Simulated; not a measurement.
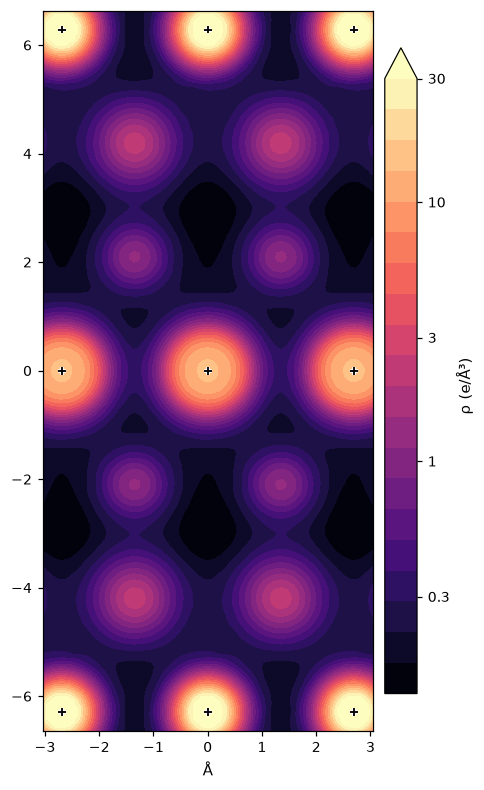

The valence charge density (pseudo) on a plane through atoms (crosses mark nuclei in the plane).

Method: Kohn-Sham DFT of a periodic cell, PBE0, built-in PAW.

Candidates:
A. Hf, a = 3.56 Å, b = 3.56 Å, c = 3.56 Å, α = 90.00°, β = 90.00°, γ = 90.00°. Space group Im-3m; computed pressure about 2 GPa in this cell.
B. CuPd, a = 2.69 Å, b = 2.69 Å, c = 12.57 Å, α = 90.00°, β = 90.00°, γ = 120.00°. Space group R-3m; a structure from a database of computed crystals, not necessarily the ambient phase; computed pressure about 5 GPa in this cell.

Which system is this?

Candidate B: CuPd on the (100) plane of the conventional cell, which holds Pd and Cu. Pd–Pd (2.69 Å): ρ is about 0.34 e/Å³ halfway. Cu–Cu (2.69 Å): ρ at the midpoint is about 0.22 e/Å³.

Time and hardware: of two timed runs behind this (PBE0 single point), the shorter needed 21 s of wall time and the longer 26 s, on 2 threads of AMD EPYC 7R13 (Zen 3) or AMD EPYC 7R43 (Zen 3). The hosts were shared, so the times are rough. The program was a development build.
